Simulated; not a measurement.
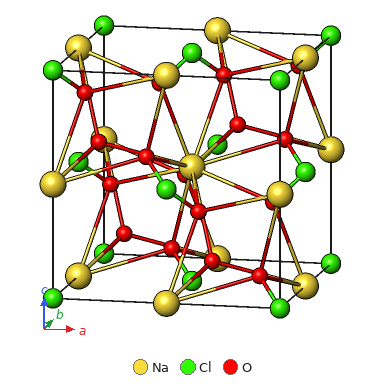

System: NaClO₄, space group F-43m (No. 216). The picture shows the conventional cell.

Starting cell:
```
Na Cl O
1.0
     0.00000    3.67674    3.67674
     3.67674    0.00000    3.67674
     3.67674    3.67674    0.00000
Na Cl O
1 1 4
Direct
  0.50000 0.50000 0.50000
  0.00000 0.00000 0.00000
  0.11506 0.11506 0.11506
  0.65481 0.11506 0.11506
  0.11506 0.11506 0.65481
  0.11506 0.65481 0.11506
```

How it was computed, with an electronic-structure code: third-order Birch-Murnaghan fit to density functional energies at scaled volumes of the given relaxed cell, shape and atoms relaxed at each volume (as far as symmetry leaves them free); energies count from the fitted minimum; plane waves with PAW datasets, Γ-centred k mesh. Level: PBE with D3(BJ), no spin polarisation.

- wave cutoff: 420 eV
- k mesh: 6×6×6
- occupations: Gaussian
- smearing width: 0.02 eV

What does the calculation give for the energy above the minimum, pressure and gap on the k mesh against volume? The volume takes the values 14.580, 15.077, 15.574, 16.071, 16.568, 17.065, 17.562, 18.225 Å³/atom.

A third-order Birch–Murnaghan fit gives V0 = 16.57 Å³/atom, B0 = 21.9 GPa and B′ = 5.5. The energy above the minimum is 21.6 meV/atom at volume 14.580 Å³/atom and 9.1 meV/atom at 18.225 Å³/atom; the lowest computed point is at volume 16.568 Å³/atom (0.0 meV/atom). The pressure falls from 3.89 GPa at volume 14.580 Å³/atom to −1.54 GPa at 18.225 Å³/atom, and changes sign near 16.58 Å³/atom. The gap on the k mesh stays open and runs from 4.696 eV at volume 14.580 Å³/atom to 4.376 eV at 18.225 Å³/atom.

| volume (Å³/atom) | energy above the minimum (meV/atom) | pressure (GPa) | gap on the k mesh (eV) |
| --- | --- | --- | --- |
| 14.580 | 21.6 | 3.89 | 4.696 |
| 15.077 | 11.3 | 2.67 | 4.656 |
| 15.574 | 4.8 | 1.63 | 4.613 |
| 16.071 | 1.1 | 0.79 | 4.570 |
| 16.568 | 0.0 | 0.01 | 4.524 |
| 17.065 | 1.0 | −0.57 | 4.480 |
| 17.562 | 3.6 | −1.04 | 4.435 |
| 18.225 | 9.1 | −1.54 | 4.376 |

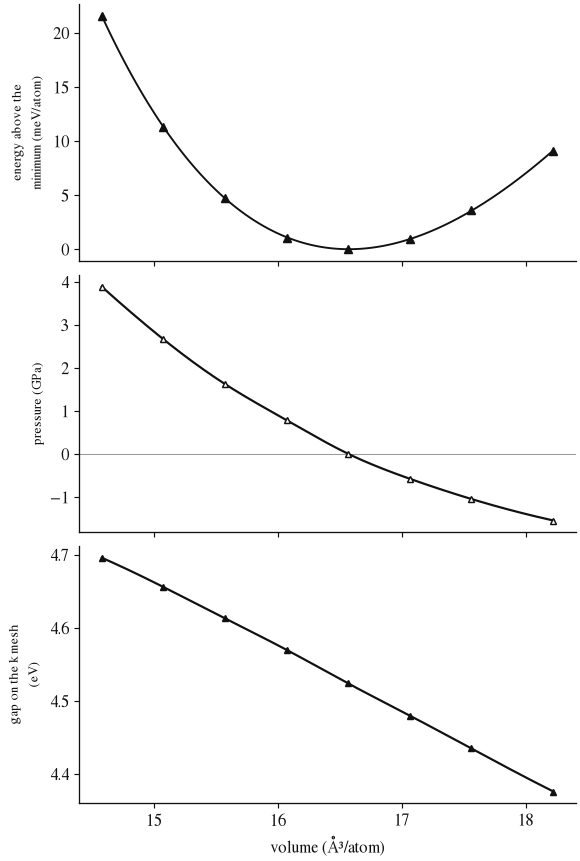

Wall times with 6 atoms in the input, where recorded: PBE+D3(BJ) cell relaxation, 11 s; PBE+D3(BJ) relaxation (7 runs), 12 to 15 s each. They ran on one thread of Arm Neoverse V2. Launch command: `dft run input.yaml --threads 1 --pin off --max-ram 2560MiB --backend cpu --events-out ev --progress --plain --runs-dir out`. Each time covers all that its run computed. The hosts were shared, and the program was a development build.
